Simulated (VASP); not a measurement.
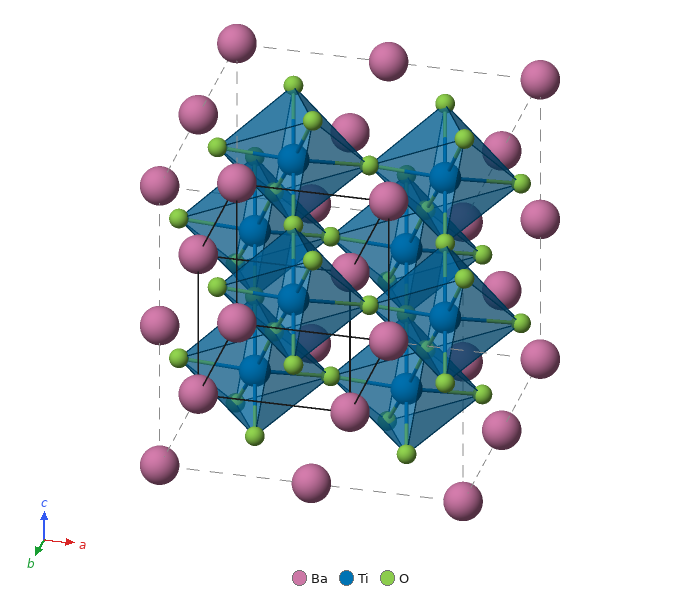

Polyhedra are drawn about Ti (bonds: O–Ti below 2.4 Å); other atoms are plain spheres.

BaTiO3 (space group P4mm, No. 99): the geometry relaxed with VASP Kohn-Sham DFT of a periodic cell, revTPSS, VASP PAW PBE potentials, recommended in VASP 6.6.1.

**What figure surrounds each Ti atom, and what does it share with the other drawn polyhedra?**

Ti: TiO6 octahedron, sharing corners with six neighbours.

**What is the connectivity of the polyhedra: isolated, groups, chains, layers or framework?**

They form a three-dimensional framework of corner-sharing octahedra.

**How far apart are the centres of linked polyhedra?**

Centre to centre across a shared corner: 4.01 to 4.05 Å.

The revTPSS cell relaxation behind this (5 atoms in its input) took 17 min of wall time on one MPI rank of Intel Xeon Platinum 8488C (Sapphire Rapids). Launch command: `mpirun -np 1 vasp_std > vasp.out`. The host was shared with other jobs.
